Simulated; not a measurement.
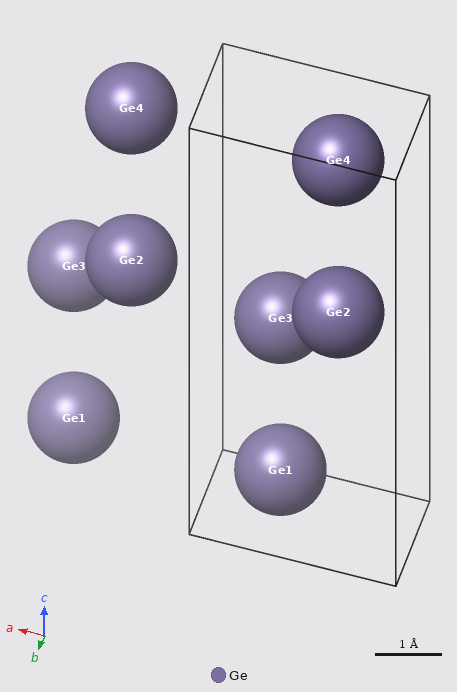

The starting point is a symmetric starting cell of Ge. Style: spheres-only. Shown: the cell of the calculation, repeated 2 × 1 × 1 with one cell outlined, from a free direction.

Computed with DFT r2SCAN, scalar-relativistic, plane waves, PAW. Set-up: plane-wave cutoff 500 eV; k-point mesh 12 × 12 × 6; occupations gaussian; smearing width 0.1 eV; no spin polarisation.

Now this is done to it. The cell is strained by +3.4 % along c and −5.6 % across it (volume −7.9 %) and atoms are displaced by 0.10 Å relative to the cell: Ge1 0.10 Å along +c. No relaxation follows. The starting cell wasn't computed here and needn't be at equilibrium, so the pressure needn't be due to the change alone.

Predict the response.

Answer. Near-neighbour distances before and after: Ge–Ge 2.469 → 2.347 Å, Ge–Ge 2.453 → 2.425 Å. The space group stays P6_3/mmc (No. 194). The pressure is 6.3 GPa (not all of it need come from the change, since the unchanged cell can be under pressure at this level too). The principal stresses (compression positive) are 1.6 GPa along c and 8.7 GPa across it. The largest forces, 1.7 eV/Å, act on Ge1, Ge2, Ge3 and Ge4; on Ge1 it points along −c. The forces point straight back along the displacements (cosine −1.00).

The changed structure in the same view:

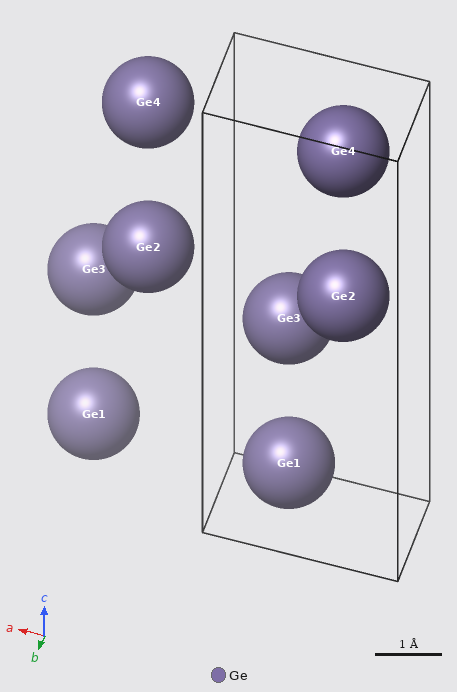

The r2SCAN single point behind this (4 atoms in its input) needed 8.7 s on one thread (processor not recorded). The command was `dft run input.yaml --threads 1 --pin off --max-ram 1331MiB --backend cpu --events-out ev --progress --plain --runs-dir out`. The program was a development build.
